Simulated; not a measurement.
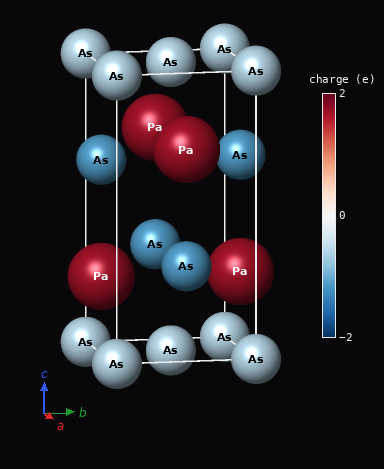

Spheres-only drawing of the structure, looking slightly off an axis. Atoms at the boundary of the simulation cell (the box) are drawn once for each face, edge or corner they touch. The atoms of this PaAs₂ cell are coloured by their Bader charge.

The calculation used DFT, PAW plane waves, PBE, with wavefunction cutoff 420 eV, k-points on an 8×8×4 grid, Fermi-Dirac smearing of 0.1 eV, no spin polarisation.

> Describe the charge distribution among the elements.

Most positive: Pa; most negative: As. Charges: about Pa +1.7 e; As -1.1 to -0.6 e.

Note that this is a structure as deposited in the Crystallography Open Database, scaled to 103.8 % of the listed volume, and that it hasn't been relaxed. A calculation with the program used it as input.

At this level of theory the cell isn't at rest (force components up to 1.1 eV/Å), so its distances can differ from those at equilibrium, the more so the softer the solid.

The run behind this (6 atoms in its input) needed 84 s on one thread (processor not recorded). The program was a development build.
